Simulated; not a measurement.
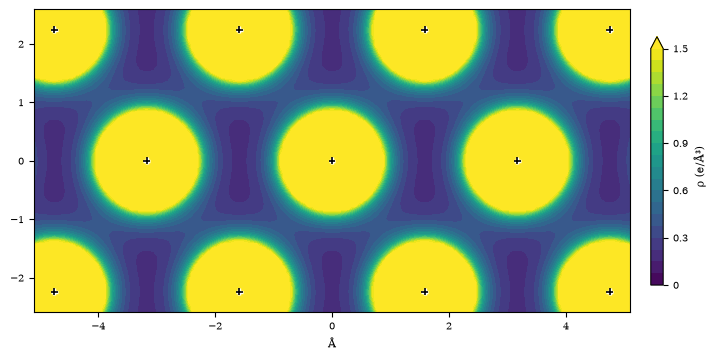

The valence charge density (pseudo) on a plane through atoms (crosses mark nuclei in the plane).

These are results of Kohn-Sham DFT of a periodic cell, PBE, built-in PAW, not measurements.

Candidates:
A. NiO2, a = 2.80 Å, b = 2.80 Å, c = 4.62 Å, α = 90.00°, β = 90.00°, γ = 120.00°. Space group P-3m1; a cell that goes back to a database of computed crystals (as listed there, or changed since), not necessarily the ambient phase; computed pressure about 3 GPa in this cell; the program warned that a starting moment wasn't kept; spin-polarised, but the moments vanished.
B. Pt, a = 3.17 Å, b = 3.17 Å, c = 3.17 Å, α = 90.00°, β = 90.00°, γ = 90.00°. Space group Im-3m; a cell that goes back to a database of computed crystals (as listed there, or changed since), not necessarily the ambient phase.
C. Pb, a = 3.96 Å, b = 3.96 Å, c = 3.96 Å, α = 90.00°, β = 90.00°, γ = 90.00°. Space group Im-3m; a cell that goes back to a database of computed crystals (as listed there, or changed since), not necessarily the ambient phase.

Which system is this?

Candidate B: Pt on the (11̄0) plane of the conventional cell, which holds Pt. Pt–Pt (2.74 Å): ρ is about 0.39 e/Å³ halfway.

Wall times: PBE single point (2 runs), 0.57 to 0.62 s each on 2 threads of Arm Neoverse V2; PBE band structure (3 atoms), 5 s on 2 threads of Arm Neoverse V1. Launch command: `dft run input.yaml --threads 2 --pin off --max-ram 5632MiB --backend cpu --events-out ev --progress --plain --runs-dir out`. Each time covers all that its run computed. The hosts were shared, and the program was a development build.
